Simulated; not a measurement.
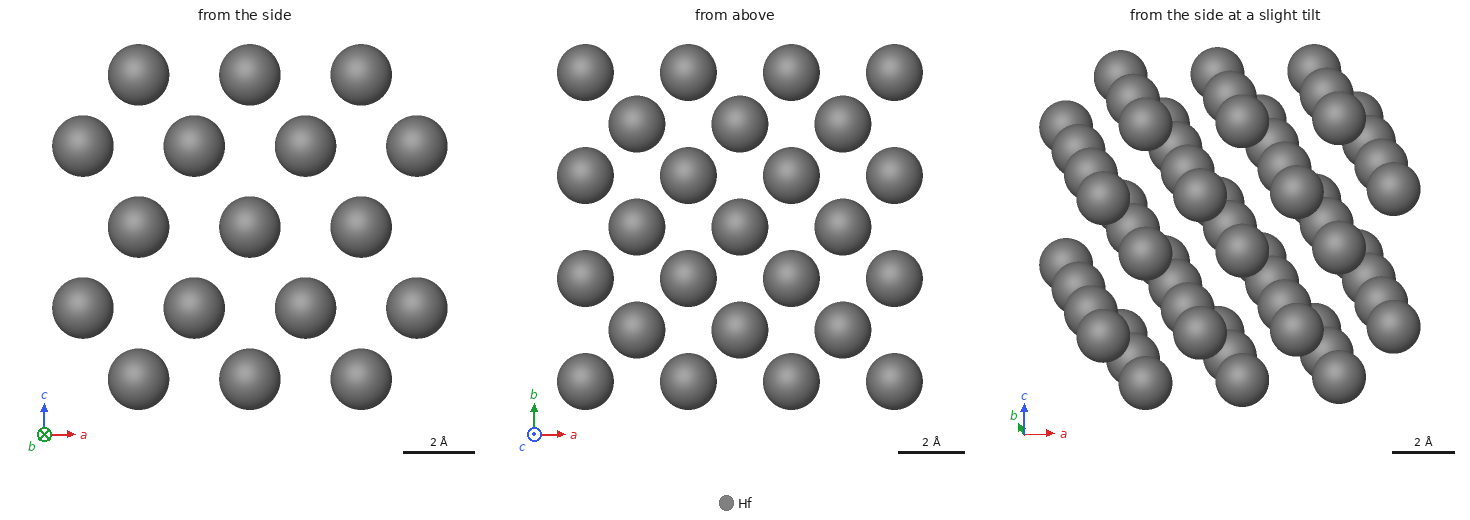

A spheres-only picture of a periodic slab, seen from the side, from above and from the side at a slight tilt. The surface normal points up in side views; the vacuum is left out. 3×3 cells are drawn in the plane, with atoms at the edges repeated.

The cell holds 5 Hf. The slab was cut from bulk Hf (Fm-3m).

Q: What is its extent along the surface normal?

A: About 9 Å from the lowest to the highest atom.

Q: State the number of planes and their content from above.

A: Five planes: Hf / Hf / Hf / Hf / Hf.

Q: Name the surface by its Miller indices.

A: (1 0 0).

Level of theory and settings: unnamed code, DFT r2SCAN, scalar-relativistic, plane waves, PAW, a basis cut at 500 eV, Brillouin-zone sampling on an 11×11×1 mesh, Gaussian smearing of 0.1 eV, no spin polarisation.

Q: Work functions?

A: 3.98 eV on both faces.

It goes back to a structure based on an entry of the Crystallography Open Database, from which, or from its relaxed cell, a slab was cut. The atoms were relaxed in a fixed cell with the program, DFT r2SCAN, scalar-relativistic, plane waves, PAW.

Timing: the r2SCAN relaxation behind this (5 atoms in its input) took 7.1 min on one thread (processor not recorded). The program was a development build.
